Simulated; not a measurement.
The calculation's input:

```
crystal:
  lattice:
    - [5.6531883446, 1.8843961149, -4.7791527478]
    - [-1.8843961149, 5.6531883446, 4.7791527478]
    - [1.8843961149, -5.6531883446, 4.7791527478]
  atoms:
    - { symbol: La, position: [0.4, 0.8, 0.6], spin: 0.143 }
    - { symbol: Ti, position: [0.6, 0.2, 0.4] }
    - { symbol: Ti, position: [0.0, 1.0, 0.0] }
    - { symbol: Ti, position: [0.8, 0.6, 0.2] }
    - { symbol: Ti, position: [0.2, 0.4, 0.8] }
    - { symbol: Ti, position: [0.1, 0.45, 0.15] }
    - { symbol: Ti, position: [0.3, 0.85, 0.95] }
    - { symbol: Ti, position: [0.7, 0.65, 0.55] }
    - { symbol: Ti, position: [0.5, 0.25, 0.75] }
    - { symbol: Ti, position: [0.9, 0.05, 0.35] }
    - { symbol: O, position: [0.1, 0.657430442, 0.357430442], spin: 0.143 }
    - { symbol: O, position: [0.3, 0.057430442, 0.157430442] }
    - { symbol: O, position: [0.7, 0.857430442, 0.757430442], spin: 0.143 }
    - { symbol: O, position: [0.5, 0.457430442, 0.957430442] }
    - { symbol: O, position: [0.9, 0.257430442, 0.557430442] }
    - { symbol: O, position: [1.0, 0.207430442, 0.207430442] }
    - { symbol: O, position: [0.2, 0.607430442, 0.007430442] }
    - { symbol: O, position: [0.6, 0.407430442, 0.607430442] }
    - { symbol: O, position: [0.4, 0.007430442, 0.807430442], spin: 0.143 }
    - { symbol: O, position: [0.8, 0.807430442, 0.407430442] }
    - { symbol: O, position: [0.1, 0.242569558, 0.942569558] }
    - { symbol: O, position: [0.3, 0.642569558, 0.742569558], spin: 0.143 }
    - { symbol: O, position: [0.7, 0.442569558, 0.342569558] }
    - { symbol: O, position: [0.5, 0.042569558, 0.542569558], spin: 0.143 }
    - { symbol: O, position: [0.9, 0.842569558, 0.142569558] }
    - { symbol: O, position: [0.4, 0.592569558, 0.392569558], spin: 0.143 }
    - { symbol: O, position: [0.6, 0.992569558, 0.192569558] }
    - { symbol: O, position: [0.0, 0.792569558, 0.792569558] }
    - { symbol: O, position: [0.8, 0.392569558, 0.992569558] }
    - { symbol: O, position: [0.2, 0.192569558, 0.592569558] }
  host:
    lattice:
      - [-1.8843961149, 1.8843961149, 4.7791527478]
      - [1.8843961149, -1.8843961149, 4.7791527478]
      - [1.8843961149, 1.8843961149, -4.7791527478]
    atoms:
      - { symbol: Ti, position: [0.0, 0.0, 0.0] }
      - { symbol: Ti, position: [0.75, 0.25, 0.5] }
      - { symbol: O, position: [0.957430442, 0.457430442, 0.5] }
      - { symbol: O, position: [0.207430442, 0.207430442, 0.0] }
      - { symbol: O, position: [0.542569558, 0.042569558, 0.5] }
      - { symbol: O, position: [0.792569558, 0.792569558, 0.0] }
basis:
  ecutwfc: 420
  xc_grid: 2
kpoints:
  mp_grid: { grid: [2, 2, 2], shift: [0.5, 0.5, 0.5] }
hamiltonian:
  xc: pbesol
scf:
  occupations: { method: gaussian, width: 0.02 }
  lower_state_search: "off"
output:
  forces: true
  stress: false
  eigenvalues: true
  populations: true
  charged_corrections:
    defect_position: [0.4, 0.8, 0.6]
    epsilon: [[61.3777, 0.0, 0.0], [0.0, 61.3777, 0.0], [0.0, 0.0, 29.3022]]
  write_density: true
  write_potential: true
  elf: true
  volumetric_format: npy
magnetization:
  spin_polarized: true
relax:
  adjacent_minimum: "off"
  f_tol: 0.03
  max_steps: 40
```

Launched as:

```sh
dft run input.yaml --threads 8 --pin off --max-ram 16384MiB --backend cpu --events-out ev --progress --plain --runs-dir out
```

The fields are those of the run's last geometry, not of the input's.

Spin-polarised.

Method: DFT PBEsol, scalar-relativistic, plane waves, PAW.

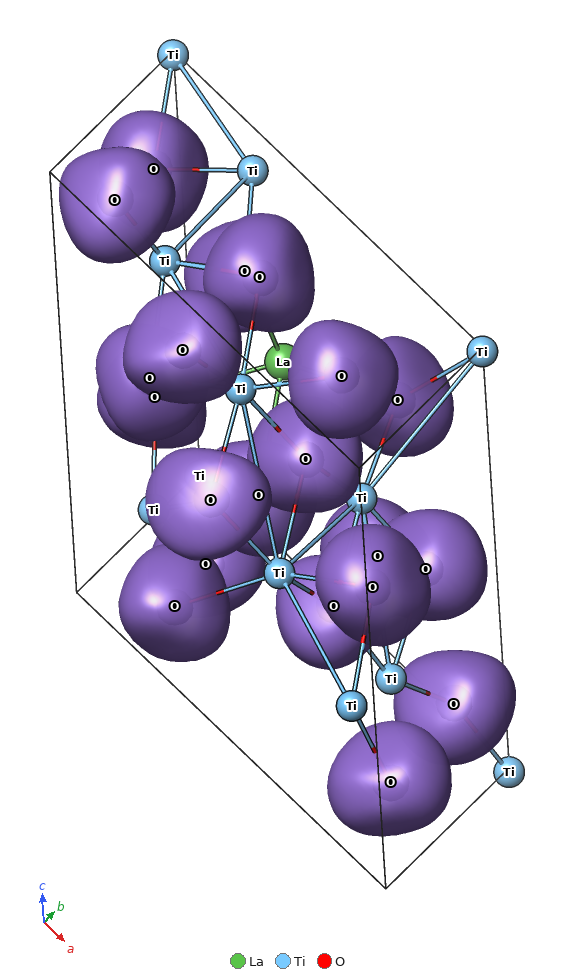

LaTi9O20 (cell with a defect). Isosurface of the electron localisation function at 0.6 (purple), seen slightly off an axis. Only the valence region is drawn (cores and ρ < 0.01 e/Å³ removed). Sticks mark near contacts.

Core electrons are frozen (PAW), and the valence fields are smoothed inside the atomic spheres.

Question: Where are the electrons localised?

Answer: At this value the surface marks out 20 regions wrapped around O (the valence shell of each), counted in one cell of 30 atoms. Any copies at cell faces, edges or corners count once. Profiles from the grid: Ti–O (1.85 Å): the ELF peaks at about 0.80 in the valence shell of O, 0.6 Å from its nucleus, and is about 0.25 at the midpoint (no shared electron pair shows on this line). La–O (2.21 Å): the ELF is about 0.35 at the midpoint: no shared electron pair shows on this line.

The PBEsol relaxation behind this (30 atoms in its input) took 1.9 min (wall time) on 8 threads of Arm Neoverse V1, with a peak memory of 1.7 GiB. The machine was shared, and the program was a development build.
